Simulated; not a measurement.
# MgS (F-43m): notebook, part 2 of 2

The steps go on from the part before.

## 4. Single point, HSE06, 21.83 Å³/atom (volume scaled by 0.96)

File input:

```
crystal:
  lattice:
    - [0.0, 2.794829947, 2.794829947]
    - [2.794829947, 0.0, 2.794829947]
    - [2.794829947, 2.794829947, 0.0]
  atoms:
    - { symbol: S, position: [0.25, 0.25, 0.25] }
    - { symbol: Mg, position: [0.0, 0.0, 0.0] }
hamiltonian:
  xc: hse06
  pseudopotentials: { kind: paw }
kpoints:
  mp_grid: { grid: [6, 6, 6] }
scf:
  occupations: { method: fermi_dirac, width: 0.05 }
output:
  forces: true
  stress: true
  eigenvalues: true
  write_density: true
  write_potential: true
  elf: true
  volumetric_format: npy
```

It took 8 s on 1 × NVIDIA H100 80GB HBM3 with 2 threads of AMD EPYC 7R13 (Zen 3), shared host; peak memory 1.7 GiB.

Results (log left out):

```
Free energy            : -2829.7120 eV
Pressure               : 2.5 GPa
Band gap on the k mesh : 4.74 eV, direct
```

Caveat: the thresholds are loose for stress.

## 5. Single point, HSE06, 22.29 Å³/atom (volume scaled by 0.98)

Changes to input since step 4:

```diff
@@ -2,5 +2,5 @@
   lattice:
-    - [0.0, 2.794829947, 2.794829947]
-    - [2.794829947, 0.0, 2.794829947]
-    - [2.794829947, 2.794829947, 0.0]
+    - [0.0, 2.8141052454, 2.8141052454]
+    - [2.8141052454, 0.0, 2.8141052454]
+    - [2.8141052454, 2.8141052454, 0.0]
   atoms:
```

Run time: 7.4 s. Hardware: 1 × NVIDIA H100 80GB HBM3 with 2 threads of AMD EPYC 7R13 (Zen 3), shared host; peak memory 1.7 GiB.

The run converged. Its results:

```yaml
Free_energy: -2829.7223 eV
Pressure: 1.1 GPa
Band_gap_on_the_k_mesh: 4.62 eV, direct
```

Caveat: the thresholds are loose for stress.

## 6. Single point, HSE06, 22.74 Å³/atom

Changes to input since step 5:

```diff
@@ -2,5 +2,5 @@
   lattice:
-    - [0.0, 2.8141052454, 2.8141052454]
-    - [2.8141052454, 0.0, 2.8141052454]
-    - [2.8141052454, 2.8141052454, 0.0]
+    - [0.0, 2.8331200468, 2.8331200468]
+    - [2.8331200468, 0.0, 2.8331200468]
+    - [2.8331200468, 2.8331200468, 0.0]
   atoms:
```

Potentials or basis: built-in PAW.

Run time: 7.5 s. Hardware: 1 × NVIDIA H100 80GB HBM3 with 2 threads of AMD EPYC 7R13 (Zen 3), shared host; peak memory 1.7 GiB.

The run converged. Its results:

- Free energy: -2829.7252 eV
- Pressure: -0.1 GPa
- Band gap on the k mesh: 4.52 eV, direct

Caveat: the thresholds are loose for stress.

## 7. Single point, HSE06, 23.20 Å³/atom (volume scaled by 1.02)

File input:

```
crystal:
  lattice:
    - [0.0, 2.851882978, 2.851882978]
    - [2.851882978, 0.0, 2.851882978]
    - [2.851882978, 2.851882978, 0.0]
  atoms:
    - { symbol: S, position: [0.25, 0.25, 0.25] }
    - { symbol: Mg, position: [0.0, 0.0, 0.0] }
hamiltonian:
  xc: hse06
  pseudopotentials: { kind: paw }
kpoints:
  mp_grid: { grid: [6, 6, 6] }
scf:
  occupations: { method: fermi_dirac, width: 0.05 }
output:
  forces: true
  stress: true
  eigenvalues: true
```

It took 8.1 s on 1 × NVIDIA H100 80GB HBM3 with 2 threads of AMD EPYC 7R13 (Zen 3), shared host; peak memory 1.7 GiB.

Results (log left out):

* Free energy: -2829.7214 eV
* Pressure: -1.2 GPa
* Band gap on the k mesh: 4.41 eV, direct

Caveat: the thresholds are loose for stress.

## 8. Single point, HSE06, 23.65 Å³/atom (volume scaled by 1.04)

Changes to input since step 7:

```diff
@@ -2,5 +2,5 @@
   lattice:
-    - [0.0, 2.851882978, 2.851882978]
-    - [2.851882978, 0.0, 2.851882978]
-    - [2.851882978, 2.851882978, 0.0]
+    - [0.0, 2.8704022176, 2.8704022176]
+    - [2.8704022176, 0.0, 2.8704022176]
+    - [2.8704022176, 2.8704022176, 0.0]
   atoms:
```

It took 7.2 s on 1 × NVIDIA H100 80GB HBM3 with 2 threads of AMD EPYC 7R13 (Zen 3), shared host; peak memory 1.7 GiB.

Results (log left out):

```yaml
Free_energy: -2829.7115 eV
Pressure: -2.2 GPa
Band_gap_on_the_k_mesh: 4.31 eV, direct
```

Caveat: the thresholds are loose for stress.

## 9. Single point, HSE06, 24.10 Å³/atom (volume scaled by 1.06)

Changes to input since step 8:

```diff
@@ -2,5 +2,5 @@
   lattice:
-    - [0.0, 2.8704022176, 2.8704022176]
-    - [2.8704022176, 0.0, 2.8704022176]
-    - [2.8704022176, 2.8704022176, 0.0]
+    - [0.0, 2.8886855272, 2.8886855272]
+    - [2.8886855272, 0.0, 2.8886855272]
+    - [2.8886855272, 2.8886855272, 0.0]
   atoms:
```

Potentials or basis: built-in PAW.

Wall time 7.5 s (1 × NVIDIA H100 80GB HBM3 with 2 threads of AMD EPYC 7R13 (Zen 3), shared host); peak memory 1.7 GiB.

The run converged. Its results:

```
Free energy            : -2829.6961 eV
Pressure               : -3.2 GPa
Band gap on the k mesh : 4.21 eV, direct
```

Caveat: the thresholds are loose for stress.

## 10. Equation of state, HSE06

This step only gathers the single runs of the series.

Results:

- Equilibrium volume: 22.70 Å³/atom
- Bulk modulus: 59 GPa
- Pressure derivative of the bulk modulus: 4.0

Energy against volume, from the lowest point:
| volume (Å³/atom) | energy (meV/atom) |
| --- | --- |
| 21.376 | 15.88 |
| 21.831 | 6.61 |
| 22.285 | 1.45 |
| 22.740 | 0.00 |
| 23.195 | 1.91 |
| 23.650 | 6.85 |
| 24.105 | 14.54 |

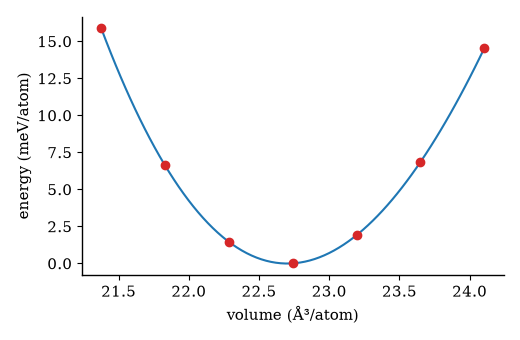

The points and the Birch-Murnaghan fit.

Caveat: the PAW data sets were made with another functional, which shifts forces and pressure a little. Zero-point motion and thermal expansion aren't in these numbers.
